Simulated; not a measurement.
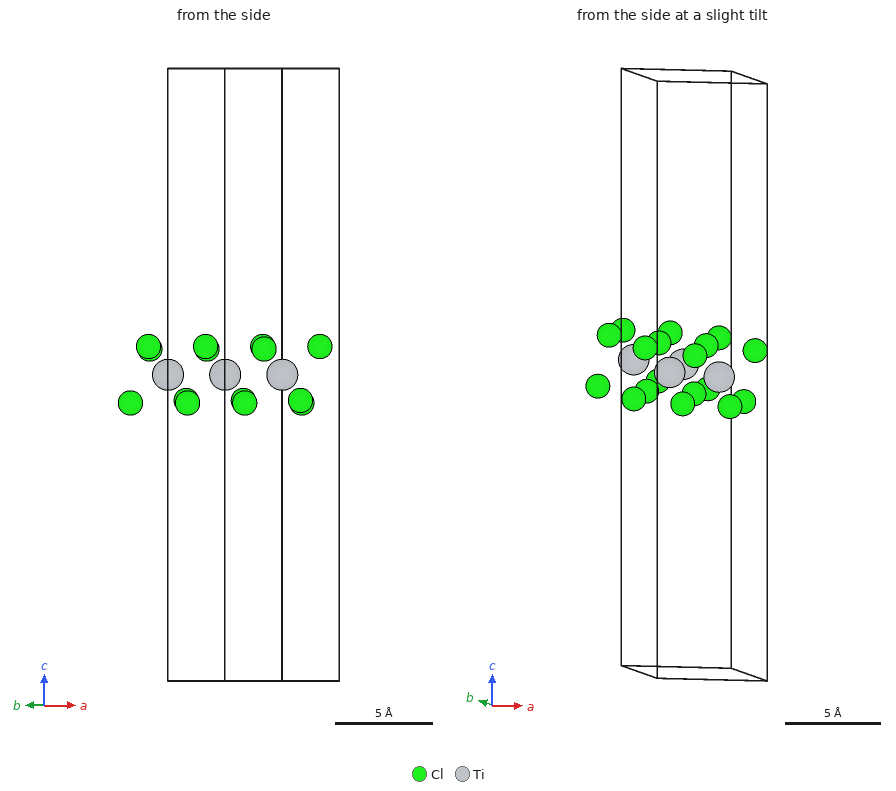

A spheres-only picture of a periodic sheet, seen from the side and from the side at a slight tilt. The surface normal points up in side views; the box is the simulation cell. 1×2 cells are drawn in the plane, with atoms at the edges repeated.

The cell holds 2 Ti, 6 Cl.

Question: Which elements lie outermost on each side?

Answer: The top face ends in Cl, the bottom face in Cl. The two faces are alike.

Question: Estimate the thickness.

Answer: About 2.9 Å from the lowest to the highest atom, with about 29 Å of vacuum to the next image.

Question: State the number of planes and their content from above.

Answer: Three planes: Cl / Ti / Cl.

Provenance: a structure listed in the Materials Project, from which, or from its relaxed cell, a slab was cut. The cell was then strained or its atoms displaced on purpose. The atoms were relaxed in a fixed cell with DFT PBE+D3(BJ), scalar-relativistic, plane waves, PAW.

Time and hardware: the PBE+D3(BJ) relaxation behind this (8 atoms in its input) needed 2.9 min of wall time on 4 threads of AMD EPYC 7R43 (Zen 3), with a peak memory of 2.8 GiB. The host was shared, so the time is rough. The program was a development build.
